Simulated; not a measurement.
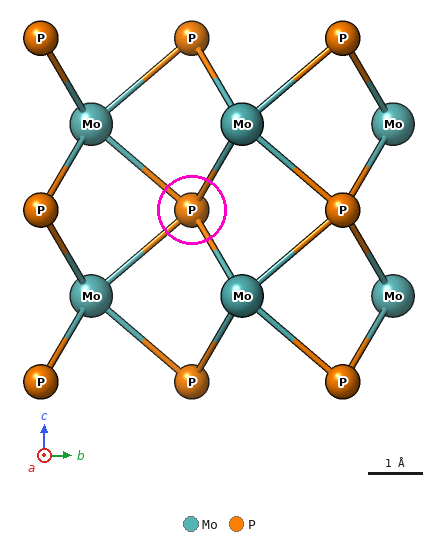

Perfect MoP. The picture is a ball-and-stick view of the atoms within 4.6 Å of one point, in a slice 3.4 Å thick across the line of sight, seen along the a axis.

Level of theory: DFT PBE, scalar-relativistic, plane waves, PAW. Settings: plane-wave cutoff 420 eV; k-point mesh 1 × 1 × 1; occupations gaussian; smearing width 0.1 eV; no spin polarisation. The cell is small and the k-mesh coarse, so the numbers are rough. The axes drawn are those of the host's conventional cell.

A phosphorus atom is replaced by nitrogen at the ringed place, in charge state 0. The supercell has 16 sites, and the atoms are relaxed at the host's cell.

Question: Predict the relaxed surroundings of the defect.

Answer: In the host the P atom has 6 Mo at 2.46 Å; the N atom ends with 6 Mo at 2.32 Å. Of the host's atoms, a molybdenum atom moves furthest from its site, by 0.23 Å. Relaxing the atoms from the host's sites lowers the energy by 0.77 eV. At a tolerance of 0.02 Å the relaxed supercell has space group P-6m2.

The relaxed defect, seen from the same direction:

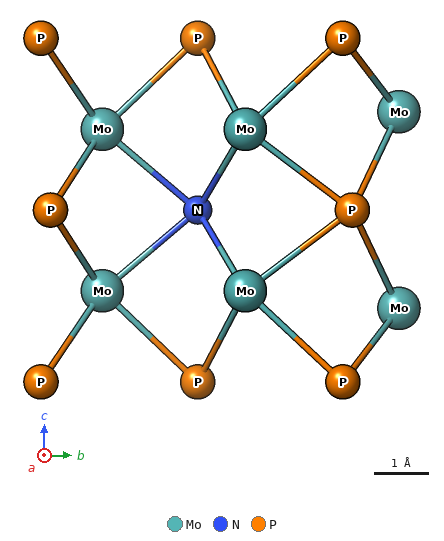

Wall time of the runs with 16 atoms in the input, where recorded: PBE single point, 1.4 s; PBE relaxation, 10 s. They ran on 4 threads of Intel Xeon at 2.5 GHz (Skylake/Cascade Lake). This isn't a like-for-like benchmark. The machines were shared, so the times are rough. The program was a development build.
